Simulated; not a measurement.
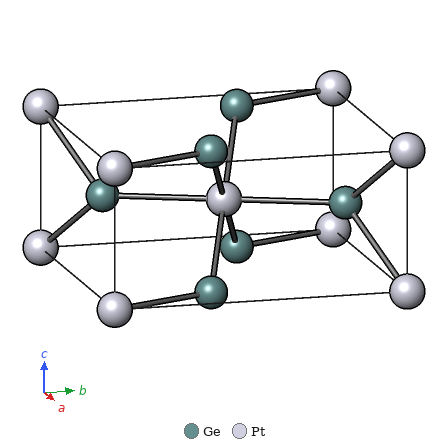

System: Ge₂Pt, space group Pnnm (No. 58). The picture shows the cell.

Starting cell:
```xyz
6
Lattice="5.8248 0.0000 0.0000 0.0000 6.2730 0.0000 0.0000 0.0000 2.9981" Properties=species:S:1:pos:R:3 pbc="T T T"
Ge    0.9861    3.9373    0.0000
Ge    4.8388    2.3357    0.0000
Ge    1.9264    0.8008    1.4990
Ge    3.8985    5.4722    1.4990
Pt    0.0000    0.0000    0.0000
Pt    2.9124    3.1365    1.4990
```

Calculation: energy, stress and cell of a relaxed crystal along a series of strains, atoms and what the cell freedom names relaxed within the symmetry; plane waves with PAW datasets, Γ-centred k mesh; energies extrapolated to zero smearing. Level: PBE, no spin polarisation.

wave cutoff 420 eV; k mesh 6×6×12; occupations Gaussian; smearing width 0.1 eV; strain kind isotropic; cell freedom cell held, all vectors scaled.

Describe the result: the energy change against strain. The strain takes the values −6, −4, −2, 0, 2, 4, 6 %.

The energy rises on both sides of the starting structure, which is therefore a minimum along this path. The energy change is 286 meV/atom at strain −6 % and 168 meV/atom at 6 %; the lowest computed point is at strain 0 % (0 meV/atom). The solid is metallic at every point.

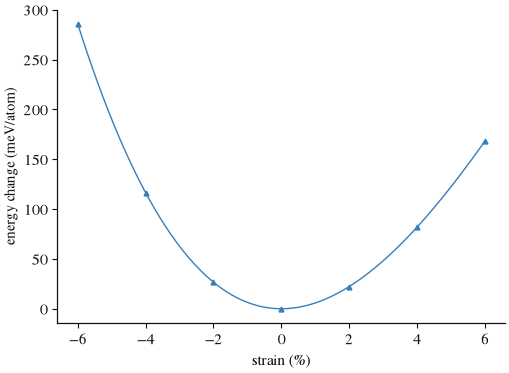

Wall-clock times with 6 atoms in the input: PBE single point, 8.3 s; PBE relaxation (6 runs), 26 to 40 s each. They ran on one thread of AMD EPYC 9R45 (Zen 5). Launch command: `dft run input.yaml --threads 1 --pin off --max-ram 2560MiB --backend cpu --events-out ev --progress --plain --runs-dir out`. Each time covers all that its run computed. The hosts were shared, so the times are rough. The program was a development build.
